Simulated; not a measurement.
**What a change does: geometry relaxation on Ge**

System: Ge (I4₁/amd, 2 atoms in the cell).
Method of run A: Kohn-Sham DFT of a periodic cell, PBE with D3(BJ), built-in PAW, no spin polarisation.

The structure derives from a Materials Project entry. Text and figures count atoms from 1; the logs count them from 0 in places.

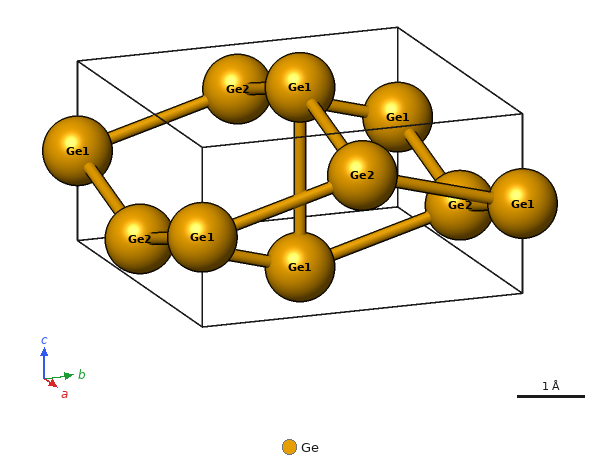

Fig. 1: The structure as given in the input (ball-and-stick view of the cell 2 times as large as that of the calculation, set on its symmetry axes, seen slightly off an axis; atoms are numbered from 1 in the order of the input). Near neighbours in the crystal (not all of them lie inside the picture): Ge has 6 Ge at 2.67 to 2.79 Å.

## Input file, run A
```yaml
crystal:
  lattice:
    - [-2.574489719, 2.574489719, 1.3974126432]
    - [2.574489719, -2.574489719, 1.3974126432]
    - [2.574489719, 2.574489719, -1.3974126432]
  atoms:
    - { symbol: Ge, position: [0.5, 0.5, 0.0] }
    - { symbol: Ge, position: [0.25, 0.75, 0.5] }
hamiltonian:
  xc: pbe
  pseudopotentials: { kind: paw }
  dispersion: d3bj
kpoints:
  mp_grid: { grid: [11, 11, 11] }
scf:
  occupations: { method: fermi_dirac, width: 0.05 }
output:
  forces: true
  stress: true
relax:
  f_tol: 0.01
  max_steps: 40
  cell: { stress_tol: 0.05 }
```

Command:
```bash
dft run input.yaml --threads 2 --pin off --max-ram 5632MiB --backend cpu --events-out ev --progress --plain --runs-dir out
```

Hardware: 2 threads of Intel Xeon @ 2.50GHz (Skylake/Cascade Lake), 189 GiB of memory available, shared host.

## Output, shortened to warnings, some set-up lines, iterations and results (run A)
```
Basis set: ecut = 420 eV, 733 PW (Γ), exchange–correlation on 54×54×54 points (8 copies of the dense FFT grid, shifted against one another)
Symmetry: 16 space group operations
k-points: 126 of 1331
Initial density: superposition of atomic densities (neutral atoms: chi_scale 0, normalization atom), corrected by the library's trained network
[...]
SCF iter   1: F=—  HF=-8590.217880 eV  |F-HF|=—  |Δ(HF+E_count)|=         —  Δρ=1.33e-3  dr2=3.82e-4  ethr=1.77e-3  ⟨swp⟩=5.4  Hψ=9432  notcnv=0
SCF iter   2: F=—  HF=-8590.217499 eV  |F-HF|=—  |Δ(HF+E_count)|=   3.81e-4  Δρ=8.30e-4  dr2=1.53e-4  ethr=1.37e-6  ⟨swp⟩=2.7  Hψ=4867  notcnv=0
SCF iter   3: F=—  HF=-8590.217608 eV  |F-HF|=—  |Δ(HF+E_count)|=   1.09e-4  Δρ=2.66e-4  dr2=1.28e-5  ethr=5.45e-7  ⟨swp⟩=2.0  Hψ=4035  notcnv=0
SCF iter   4: F=—  HF=-8590.217587 eV  |F-HF|=—  |Δ(HF+E_count)|=   2.12e-5  Δρ=1.06e-4  dr2=2.25e-6  ethr=4.56e-8  ⟨swp⟩=2.0  Hψ=3836  notcnv=0
SCF iter   5: F=—  HF=-8590.217586 eV  |F-HF|=—  |Δ(HF+E_count)|=   6.24e-7  Δρ=3.52e-5  dr2=3.29e-7  ethr=8.03e-9  ⟨swp⟩=2.0  Hψ=3524  notcnv=0
[... 17 lines ...]
SCF iter   4: F=—  HF=-8590.217644 eV  |F-HF|=—  |Δ(HF+E_count)|=  6.73e-11  Δρ=6.24e-7  dr2=1.30e-10  ethr=1.00e-12  ⟨swp⟩=5.3  Hψ=9833  notcnv=0
SCF iter   5: F=—  HF=-8590.217644 eV  |F-HF|=—  |Δ(HF+E_count)|=  5.28e-11  Δρ=2.97e-7  dr2=3.18e-11  ethr=1.00e-12  ⟨swp⟩=2.0  Hψ=3792  notcnv=0
SCF iter   6: F=-8590.217644 eV  HF=-8590.217644 eV  |F-HF|=3.64e-12  |Δ(HF+E_count)|=  1.09e-11  Δρ=2.76e-8  dr2=2.95e-13  ethr=1.00e-12  ⟨swp⟩=5.0  Hψ=8596  notcnv=0
SCF 4 converged in 6 iterations: F = -8590.217644 eV  dr2 = 2.95e-13
relax step   4: F+E_penalty+E_count = -8590.21764425 eV  Δ(F+E_penalty+E_count) = -1.779e-6 eV  max|allowed force component| = 1.388e-17 eV/Å  Δτ_max = 0.0000 Å  P = +0.020 …
basis re-selected at this cell: Δ(F+E_penalty+E_count) = -1.779e-6 eV, ΔP = -0.000 GPa vs the last step (what re-selecting the basis moved, of the pressure what is left beyond the Pulay correction that the steps carried, after the strain that the cell walked since its last selection, with what the …
SCF converged after 6 iterations
Free energy (F): -8590.217644 eV
Harris-Foulkes:  -8590.217644 eV  (|F-HF|=3.64e-12)
Internal energy: -8590.209524 eV  (E = F + TS)
E sigma→0 (E₀):  -8590.213584 eV
Entropy (-TS):   -0.008121 eV (-4.060 meV/atom)
Fermi energy:    11.202445 eV
--- Per-component energies (eV) ---
  E_band       = -222.113448
  E_kinetic    = 222.043891
  E_local      = -4289.692454  (includes V_loc(G=0)·N_el)
  E_nonlocal   = 833.006612
  E_hartree    = 1880.046270
  E_xc         = -151.578025
  E_vxc        = -129.704626  (∫ρ·V_xc dr)
  E_paw        = -4035.429800  (= ΣΔE_a)
  E_vpaw       = -617.859997  (= ΣTr[D̂ρ^β])
  E_aug_tail   = 0.000583  (compensation charges beyond the density's cutoff)
  E_ewald      = -3047.888207
  E_disp       = -0.718394  (pairwise vdW)
  E_smearing   = -0.008121  (= −TS)
  E_closure    = -0.000000  (closes the sum)
  Σ components = -8590.217644   (vs F -8590.217644, Δ=0.00e0)
--- Forces (eV/Å), atoms counted from 1 ---
  atom   1  Ge    -0.00000000    -0.00000000     0.00000000
  atom   2  Ge    -0.00000000     0.00000000     0.00000000
  max |Σ_I F_I| component: 2.78e-17 eV/Å
--- Stress (GPa, compression-positive) ---
        0.012842       0.000000       0.000000
        0.000000       0.012842      -0.000000
        0.000000       0.000000       0.033172
  P = ⅓ Tr σ = 0.0196 GPa (0.196 kbar)
--- Relaxed structure (3 steps of the walk, 3 accepted, 1 SCFs on fresh bases) ---
  F+E_penalty+E_count = -8590.21764425 eV   max|allowed force component| = 1.388e-17 eV/Å   (the final SCF, on the basis selected at the relaxed cell)
  cell:  # Å, volume = 37.0808 Å³
    - [-2.578016034276491, 2.578016034276491, 1.394820727692299]
    - [2.578016034276491, -2.578016034276491, 1.394820727692299]
    - [2.578016034276491, 2.578016034276491, -1.394820727692299]
  atoms:
    - { symbol: Ge, position: [0.5, 0.5, 3.2776443869176677e-35] }
    - { symbol: Ge, position: [0.25, 0.75, 0.5] }
```

The input of run B differs as follows (lines with − go, lines with + come):
```diff
-  dispersion: d3bj
-  mp_grid: { grid: [11, 11, 11] }
+  mp_grid: { grid: [8, 8, 8] }
-relax:
-  f_tol: 0.01
-  max_steps: 40
-  cell: { stress_tol: 0.05 }
+elastic:
+  mode: relaxed_ion
+  stencil: two_point
```

Predict how the results change.

The total energies belong to different models, so their difference says nothing on which is more stable or more accurate. The pressure goes from 0.02 to 3.05 GPa. The irreducible k-points go from 126 to 59. On the same kind of shared host run B took about 4.2 times as long.

## Output, shortened to warnings, some set-up lines, iterations and results (run B)
```
Basis set: ecut = 420 eV, 733 PW (Γ), exchange–correlation on 54×54×54 points (8 copies of the dense FFT grid, shifted against one another)
Symmetry: 16 space group operations
k-points: 59 of 512
Initial density: superposition of atomic densities (neutral atoms: chi_scale 0, normalization atom), corrected by the library's trained network
[...]
SCF iter   1: F=—  HF=-8589.477447 eV  |F-HF|=—  |Δ(HF+E_count)|=         —  Δρ=1.70e-3  dr2=8.74e-4  ethr=1.77e-3  ⟨swp⟩=5.4  Hψ=4403  notcnv=0
SCF iter   2: F=—  HF=-8589.476888 eV  |F-HF|=—  |Δ(HF+E_count)|=   5.59e-4  Δρ=7.20e-4  dr2=1.23e-4  ethr=3.12e-6  ⟨swp⟩=2.0  Hψ=1759  notcnv=0
SCF iter   3: F=—  HF=-8589.476944 eV  |F-HF|=—  |Δ(HF+E_count)|=   5.54e-5  Δρ=1.48e-4  dr2=3.56e-6  ethr=4.38e-7  ⟨swp⟩=3.0  Hψ=1890  notcnv=0
SCF iter   4: F=—  HF=-8589.476945 eV  |F-HF|=—  |Δ(HF+E_count)|=   1.14e-6  Δρ=6.13e-5  dr2=5.61e-7  ethr=1.27e-8  ⟨swp⟩=2.0  Hψ=1884  notcnv=0
SCF iter   5: F=—  HF=-8589.476946 eV  |F-HF|=—  |Δ(HF+E_count)|=   1.07e-6  Δρ=9.63e-6  dr2=1.39e-8  ethr=2.00e-9  ⟨swp⟩=2.0  Hψ=1297  notcnv=0
[... 142 lines ...]
SCF iter   3: F=—  HF=-8589.476917 eV  |F-HF|=—  |Δ(HF+E_count)|=   2.77e-5  Δρ=5.58e-7  dr2=9.50e-11  ethr=3.51e-10  ⟨swp⟩=1.0  Hψ=1707  notcnv=0
SCF iter   4: F=—  HF=-8589.476917 eV  |F-HF|=—  |Δ(HF+E_count)|=  2.18e-11  Δρ=9.60e-8  dr2=1.76e-12  ethr=3.39e-13 (applied; sched 1.00e-12)  ⟨swp⟩=2.0  Hψ=3032  notcnv=0
SCF iter   5: F=—  HF=-8589.476917 eV  |F-HF|=—  |Δ(HF+E_count)|=  3.64e-12  Δρ=2.64e-8  dr2=3.26e-13  ethr=1.00e-12  ⟨swp⟩=4.0  Hψ=6092  notcnv=0
SCF iter   6: F=-8589.476917 eV  HF=-8589.476917 eV  |F-HF|=1.82e-12  |Δ(HF+E_count)|=  1.82e-12  Δρ=1.78e-9  dr2=5.58e-16  ethr=1.00e-12  ⟨swp⟩=4.0  Hψ=5125  notcnv=0
SCF 20 converged in 6 iterations: F = -8589.476917 eV  dr2 = 5.58e-16
SCF converged after 9 iterations
Free energy (F): -8589.476946 eV
Harris-Foulkes:  -8589.476946 eV  (|F-HF|=1.82e-12)
Internal energy: -8589.469771 eV  (E = F + TS)
E sigma→0 (E₀):  -8589.473358 eV
Entropy (-TS):   -0.007175 eV (-3.587 meV/atom)
Fermi energy:    11.150351 eV
--- Per-component energies (eV) ---
  E_band       = -221.842743
  E_kinetic    = 222.055674
  E_local      = -4288.183017  (includes V_loc(G=0)·N_el)
  E_nonlocal   = 833.090376
  E_hartree    = 1879.464464
  E_xc         = -151.558948
  E_vxc        = -129.685789  (∫ρ·V_xc dr)
  E_paw        = -4035.536171  (= ΣΔE_a)
  E_vpaw       = -618.049517  (= ΣTr[D̂ρ^β])
  E_aug_tail   = 0.000603  (compensation charges beyond the density's cutoff)
  E_ewald      = -3048.802751
  E_smearing   = -0.007175  (= −TS)
  E_closure    = -0.000000  (closes the sum)
  Σ components = -8589.476946   (vs F -8589.476946, Δ=0.00e0)
--- Forces (eV/Å), atoms counted from 1 ---
  atom   1  Ge     0.00000000    -0.00000000     0.00000000
  atom   2  Ge    -0.00000000    -0.00000000     0.00000000
  max |Σ_I F_I| component: 6.25e-17 eV/Å
--- Stress (GPa, compression-positive) ---
        1.486911       0.000000       0.000000
        0.000000       1.486911       0.000000
       -0.000000      -0.000000       6.173839
  P = ⅓ Tr σ = 3.0492 GPa (30.492 kbar)
--- Elastic constants: 4 strain directions × 2 members + reference (group order 16) ---
  dense FFT box of the reference and of every strained cell: 27×27×27
  strains applied: 11, 33, 23, 12; error gains: componentwise 1.00 (the most a stress slope's error grows in a printed constant), spectral 1.41 (1 for all six strains in a standard setting)
  C = ∂σ_k/∂η_j (tension-positive GPa; Voigt order 11 22 33 23 13 12):
       120.845     80.685     36.913     -0.000      0.000      0.000
        80.685    120.845     36.913      0.000      0.000      0.000
        41.739     41.739    179.806      0.000      0.000      0.000
         0.000      0.000      0.000     35.488      0.000      0.000
         0.000      0.000     -0.000      0.000     35.488      0.000
         0.000      0.000      0.000      0.000      0.000     61.538
  reference stress σ⁰ (GPa):     -1.487     -1.487     -6.174      0.000      0.000     -0.000
  C* (energy form; C + prestress term) asymmetry max|C*_kj − C*_jk| = 1.393e-1 GPa — a small one proves nothing (zero by symmetry where the batch's group is 432, −43m or m−3m); a large one is finite-difference/SCF noise where every solve meets its electron count
  moduli (Voigt/Reuss/Hill, GPa): K = 82.24/82.07/82.16   G = 43.98/36.42/40.20   E = 103.69   ν = 0.290
  mechanically stable: yes (min eigenvalue of sym C = 35.49 GPa)
[...]
```

## The two runs side by side

```tsv
quantity	run A	run B
outcome	converged	converged
free energy per atom (eV)	−4295.1088	−4294.7385
energy per atom, smearing taken to zero (eV)	−4295.1068	−4294.7367
pressure (GPa)	0.02	3.05
volume per atom (Å³)	18.54	18.52
largest force (eV/Å)	0.000	0.000
SCF iterations	19	–
irreducible k-points	126	59
gap on the mesh (eV)	–	0.00
wall time (shared host)	18 s	75 s
```
